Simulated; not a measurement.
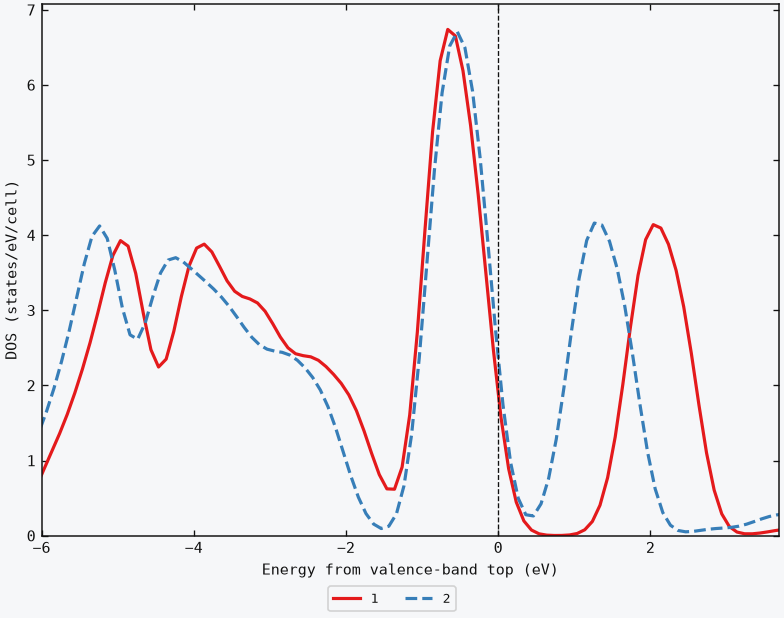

Total densities of states of NaCoO₂, space group R3m, 4 atoms in the primitive cell, relaxed with r2SCAN, then under +5.42 % hydrostatic strain (a = 3.020 Å, c = 16.727 Å (hexagonal axes)), by two methods on the same cell. The DOS curves are built from the levels of the k mesh with Gaussians 0.55 eV wide, which also blur the band edges; ripples of that width can come from the mesh. Each is counted from its own valence-band top.

Question: Which curve is which? The methods: r2SCAN, PBE.

Answer: 1 is r2SCAN; 2 is PBE. r2SCAN gives a gap of 1.48 eV and PBE gives a gap of 0.69 eV.

Settings. r2SCAN: built-in PAW set, no spin polarisation, no spin-orbit coupling, 10×10×10 k mesh, 500 eV cutoff, fixed occupations. PBE: built-in PAW set, no spin polarisation, no spin-orbit coupling, 10×10×10 k mesh, 420 eV cutoff, Fermi-Dirac smearing of 0.02 eV.

Gaps are the smallest over all k points computed. The cell is at −12 GPa in PBE and −18 GPa in r2SCAN. LDA, GGA and most meta-GGA functionals understate gaps. r2SCAN: the PAW data sets were made with another functional.

Wall times with 4 atoms in the input: PBE single point, 3.8 s; r2SCAN single point, 8.8 s. They ran on 4 threads of Arm Neoverse V1. The times give a sense of scale, and aren't a controlled comparison. The hosts were shared, so the times are rough. The program was a development build.
